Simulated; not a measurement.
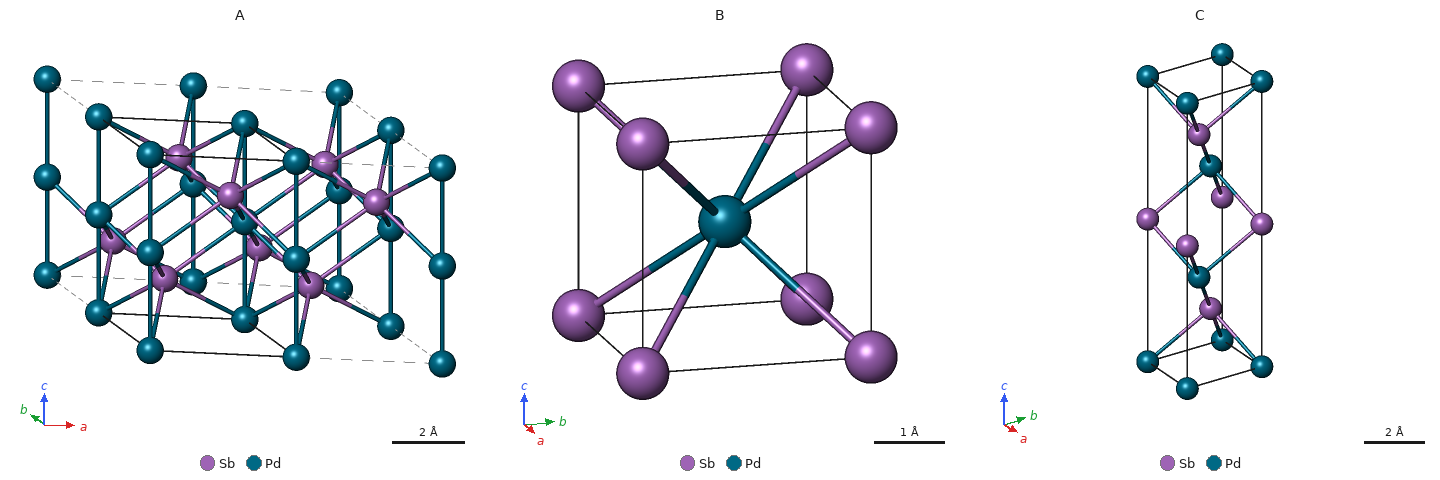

Three structures of SbPd, each relaxed to rest (conventional cells in solid outline, small ones repeated, each panel with its own scale). Method: DFT PBE, scalar-relativistic, plane waves, PAW, without spin polarisation.

### Name the structure in each panel.

A: nickel arsenide (NiAs) type, P6_3/mmc; B: caesium chloride (CsCl, B2) type, Pm-3m; C: 6 atoms a cell on a rhombohedral (trigonal R) lattice, R-3m.

### Which of these is lowest in energy, and how far above it do the others lie?

A, then B (+169 meV/atom) and C (+189 meV/atom), energies at zero smearing.

### Collect the results in a table.

| panel | structure | E − E(lowest) (meV/atom) | volume (Å³/atom) | gap (eV) |
| --- | --- | --- | --- | --- |
| A | P6_3/mmc | 0 | 21.1 | metal |
| B | Pm-3m | 169 | 19.9 | metal |
| C | R-3m | 189 | 21.4 | metal |

Some of these may be structure types tried for this composition rather than known phases, and the most stable form need not be among them. Gaps are taken on the k-mesh or band path of each run.

Wall-clock times: PBE single point (4 atoms), 47 s; PBE cell relaxation (2 runs, 2 to 6 atoms), 12 s to 4.1 min each. They ran on one thread of Arm Neoverse V1 (where recorded). Each time covers all that its run computed. Some hosts were shared with other jobs. The program was a development build.
